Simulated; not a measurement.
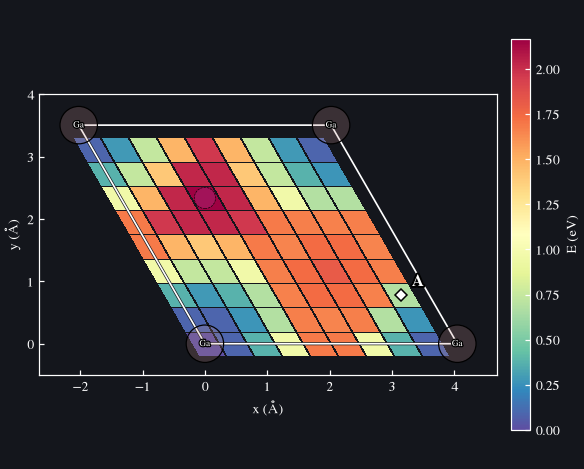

H on a GaAs(001) slab cut from the P6_3mc phase, its upper half relaxed before the scan (8 atoms of substrate and one adsorbate in a 1 × 1 cell). H is moved over the surface cell; relaxed at each place: the height of the adsorbate's atoms; substrate rigid; the origin of the map has the adsorbate above Ga8. Places are given modulo a cell vector. The map is drawn in real space over the plane of the surface. Grid: 9 × 9 points; 19 points were computed and 62 follow by symmetry. Energies are in eV, from the lowest grid point. At some places the adsorbate sinks to or below the level of the top layer. The magnetic moment jumps between some neighbouring points. With one adsorbate in each 1 × 1 cell, its nearest image is 4.0 Å away, so neighbouring adsorbates interact. All numbers below come from DFT PBE, scalar-relativistic, plane waves, PAW. Settings: cutoff 420 eV, k-mesh 9×9×1, gaussian smearing 0.05 eV, spin-polarised.

In the figure: one coloured cell a grid point, labelled circles for the atoms of the top layer and small ones for the second layer, the outline of one cell of the plane, the point A.

Which way does the force act at A, and how strong is it?

A, at (8/9, 2/9) of the cell vectors, is not a stationary point. The computed force is 1.3 eV/Å in the plane, pointing down and right in the picture (components 1.0 and −0.9 eV/Å).

PAW datasets: the set soft_1.

The run behind this (9 atoms in its input) took 31 min of wall time on 4 threads of AMD EPYC 9R45 (Zen 5). The command was `dft run input.yaml --threads 4 --pin off --max-ram 12288MiB --backend cpu --events-out ev --progress --plain --runs-dir out`. The host was shared with other jobs. The program was a development build.
